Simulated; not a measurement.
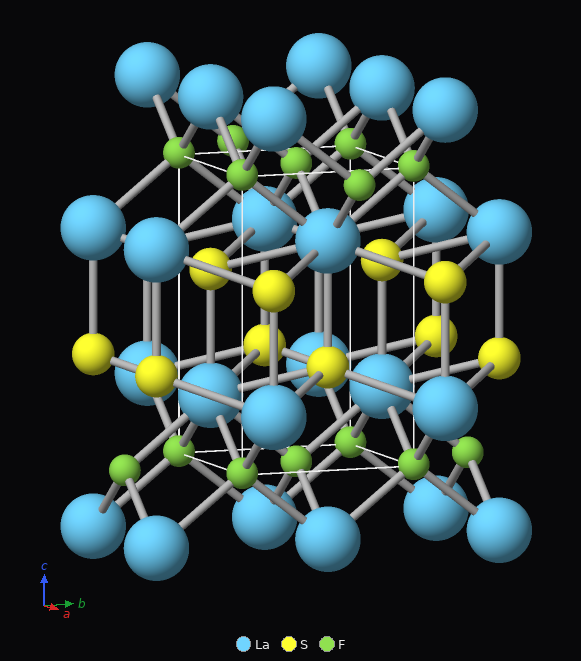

A ball-and-stick picture of a crystal structure, seen slightly off an axis. One conventional unit cell is framed, with atoms on its boundary repeated. Atoms just outside the outline that bond to atoms inside are added.

LaSF, space group Pmmn (No. 59), a = 4.054 Å, b = 4.257 Å, c = 6.972 Å, α = 90.00°, β = 90.00°, γ = 90.00°. The structure comes from a structure based on an entry of the Crystallography Open Database. The cell was then strained or its atoms displaced on purpose. An electronic-structure calculation with the program was run on it.

This one geometry was computed with an electronic-structure code (DFT, plane waves, PAW) at three levels of theory: PBE, HSE06 and r2SCAN. It was relaxed with r2SCAN and then strained.

How does the band gap change with the level of theory?

PBE: a gap of 1.62 eV, direct; r2SCAN: a gap of 1.99 eV, direct; HSE06: a gap of 2.46 eV, direct.

Collect the results in a table.

| level | cutoff (eV) | k-mesh of the run's cell | gap (eV) | pressure (GPa) |
| --- | --- | --- | --- | --- |
| PBE | 420 | 6×6×4 | 1.62 | -3.2 |
| HSE06 | 420 | 4×4×2 | 2.46 | -4.6 |
| r2SCAN | 500 | 6×6×4 | 1.99 | -4.2 |

Gaps are taken on the k-mesh, the band path or extra points of each run.

Wall-clock times with 6 atoms in the input: PBE single point, 1.2 s; r2SCAN single point, 3 s; HSE06 single point, 33 s. They ran on 4 threads of AMD EPYC 9R45 (Zen 5). This isn't a like-for-like benchmark. The hosts were shared, so the times are rough. The program was a development build.
